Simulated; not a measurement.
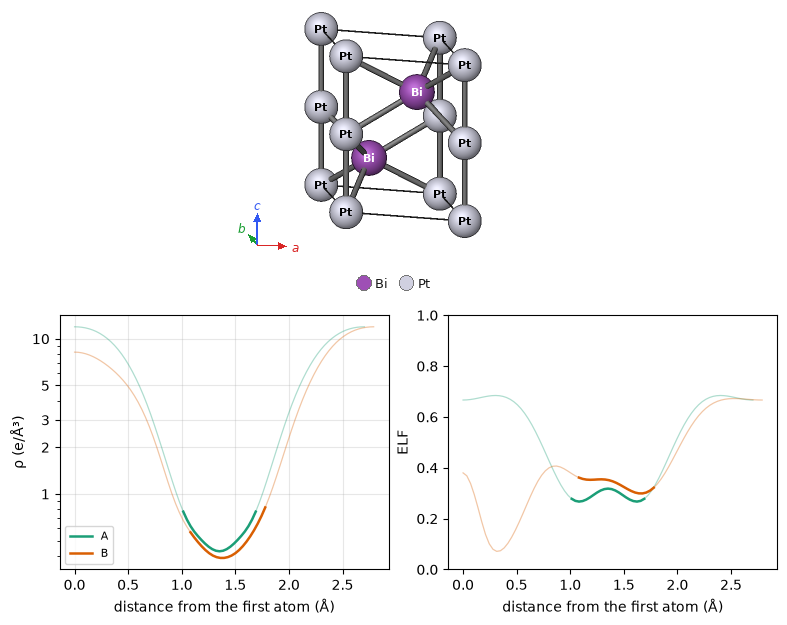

Figure. BiPt. Valence pseudo-density and ELF along straight lines between neighbouring atoms. Thin, pale parts lie inside the atomic spheres. The structure is drawn too.

Space group P6₃/mmc; changed on purpose from its base cell (volume × 0.91, shape and atoms relaxed); computed pressure about 14 GPa in this cell.

These are results of an electronic-structure code, DFT r2SCAN, scalar-relativistic, plane waves, PAW, not measurements.

Core electrons are frozen (PAW), and the valence fields are smoothed inside the atomic spheres.

```cif
data_structure
_symmetry_space_group_name_H-M 'P 1'
_symmetry_Int_Tables_number 1
_cell_length_a 4.2282
_cell_length_b 4.2282
_cell_length_c 5.4090
_cell_angle_alpha 90.000
_cell_angle_beta 90.000
_cell_angle_gamma 120.000
_cell_volume 83.74
loop_
_atom_site_label
_atom_site_type_symbol
_atom_site_fract_x
_atom_site_fract_y
_atom_site_fract_z
_atom_site_occupancy
Bi1 Bi 0.33333 0.66667 0.25000 1
Bi2 Bi 0.66667 0.33333 0.75000 1
Pt1 Pt 0.00000 0.00000 0.00000 1
Pt2 Pt 0.00000 0.00000 0.50000 1
```

Q: Which curve belongs to which contact (Bi–Pt and Pt–Pt)? The first atom named is at distance zero.

A: Curve A: Pt–Pt (2.70 Å): the density is about 0.43 e/Å³ at the midpoint; the ELF is about 0.30 at the midpoint (no shared electron pair shows on this line). Curve B: Bi–Pt (2.79 Å): ρ at the midpoint is about 0.39 e/Å³; the ELF is about 0.35 at the midpoint; no localised pair shows between them.

Time and hardware: the r2SCAN fixed-volume relaxation behind this (4 atoms in its input) took 2.4 min (wall time) on one thread of Arm Neoverse V2, with a peak memory of 0.74 GiB. Command: `dft run input.yaml --threads 1 --pin off --max-ram 2560MiB --backend cpu --events-out ev --progress --plain --runs-dir out`. The host was shared with other jobs. The program was a development build.
